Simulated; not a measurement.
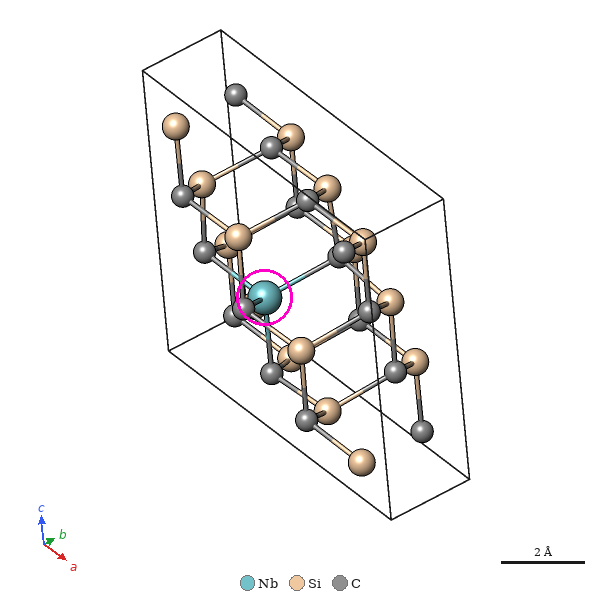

A ball-and-stick rendering, viewed slightly off an axis. The wireframe shows the supercell. The host is SiC, in a cell of 32 sites, and the cell is neutral. A ring marks the defect's site.

What imperfection does the supercell contain?

Niobium on a silicon site (a substitutional impurity). It is bonded to four C in a tetrahedral arrangement at about 2.0 Å.

Method used: unnamed code, DFT PBE, scalar-relativistic, plane waves, PAW. It ran with 420 eV cutoff, k-points on a 2×2×2 grid, Gaussian smearing of 0.02 eV, collinear spins.

Does a spin moment come with the defect?

Yes, a net moment of 1.0 μB per cell in this solution.

The atoms were relaxed in the host's cell with the program, DFT PBE, scalar-relativistic, plane waves, PAW.

Timing: the PBE relaxation behind this (32 atoms in its input) needed 20 s (wall time) on 8 threads of Arm Neoverse V2, with a peak memory of 1 GiB. The machine was shared with other jobs. The program was a development build.
